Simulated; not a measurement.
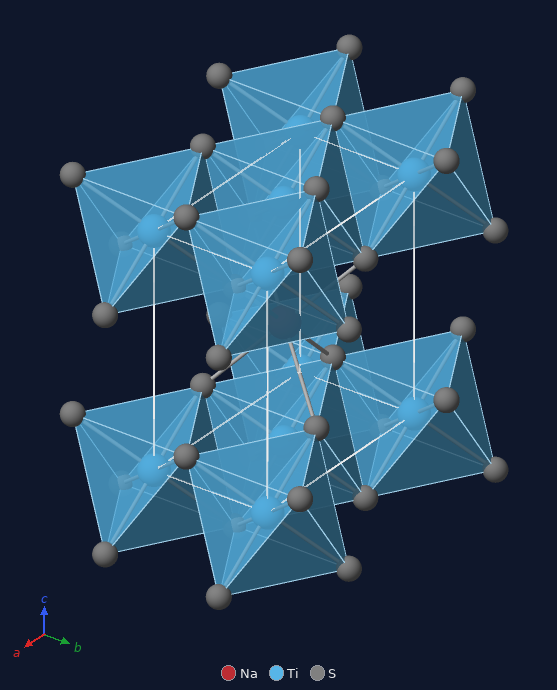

Crystal structure, polyhedral style, seen from a general direction. The conventional unit cell is drawn as a box. Some neighbours outside the box are added.

Treated as bonds: Na–S up to 3.49 Å, S–Ti up to 3.10 Å (cut-off distances).

The composition is NaTi2S4.

Q: What is the coordination of Na?

A: Six S in a distorted octahedral arrangement. Not all metal-metal contacts are counted.

Q: What lies around Ti?

A: Each Ti has six S in an octahedral arrangement. Not all metal-metal contacts are counted.

Q: In how many dimensions do the bonds extend?

A: With all bonds counted the structure is a three-dimensional framework. Leaving out the bonds to Na, what remains is TiS2 layers parallel to (001).

Q: How are the polyhedra built and linked?

A: The polyhedra are TiS6 octahedra; they share edges.

The starting point was a structure listed in the Materials Project. Earlier steps of the study may have refined or changed the cell and positions. It was run through an electronic-structure code as a DFT input.

Run time: the PBE+D3(BJ) single point behind this (7 atoms in its input) took 50 s (wall time) on 2 threads of Intel Xeon Platinum 8375C (Ice Lake), with a peak memory of 0.73 GiB. The host was shared with other jobs. The program was a development build.
